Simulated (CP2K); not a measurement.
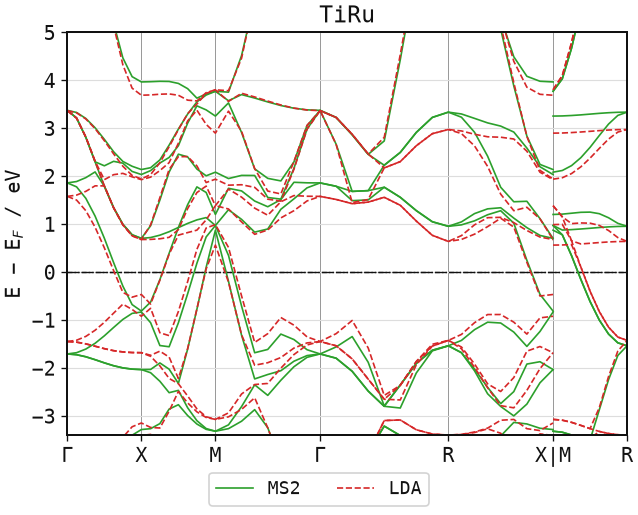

Band structures of CsCl-type TiRu, space group Pm-3m, 2 atoms in the cell (cubic a = 3.067 Å), by two methods on the same cell. Each is counted from its own Fermi level.

Question: How do the methods compare?

Answer: Both give a metal. Levels within 1 eV of the Fermi level in either run differ by 0.18 eV on average and by 0.41 eV at most (at M). Filled levels 1 to 5 eV under it lie 0.20 eV deeper on average in MS2 than in LDA.

Settings. MS2: POTENTIAL_UZH Ru GTH-PBE-q16, Ti GTH-PBE-q12; TZVP-MOLOPT-PBE-GTH basis, no spin polarisation, no spin-orbit coupling, 9×9×9 k mesh, Fermi-Dirac smearing of 0.05 eV (CP2K 2026.2). LDA: POTENTIAL_UZH Ru GTH-PBE-q16, Ti GTH-PBE-q12; TZVP-MOLOPT-PBE-GTH basis, no spin polarisation, no spin-orbit coupling, 9×9×9 k mesh, Fermi-Dirac smearing of 0.05 eV (CP2K 2026.2).

Bands are joined in order of energy. The cell is at −8 GPa in LDA and 0 GPa in MS2. The potentials were made for another functional. The basis of atomic orbitals isn't converged, which shifts gaps and empty levels.

Wall-clock times with 2 atoms in the input: LDA band structure, 64 s; MS2 band structure, 2.8 min. They ran on one thread of AMD EPYC 9R45 (Zen 5). Launch command: `OMP_NUM_THREADS=1 cp2k.psmp -i tiru_bands.inp -o tiru_bands.out`. Each time covers all that its run computed. The hosts were shared, so the times are rough.
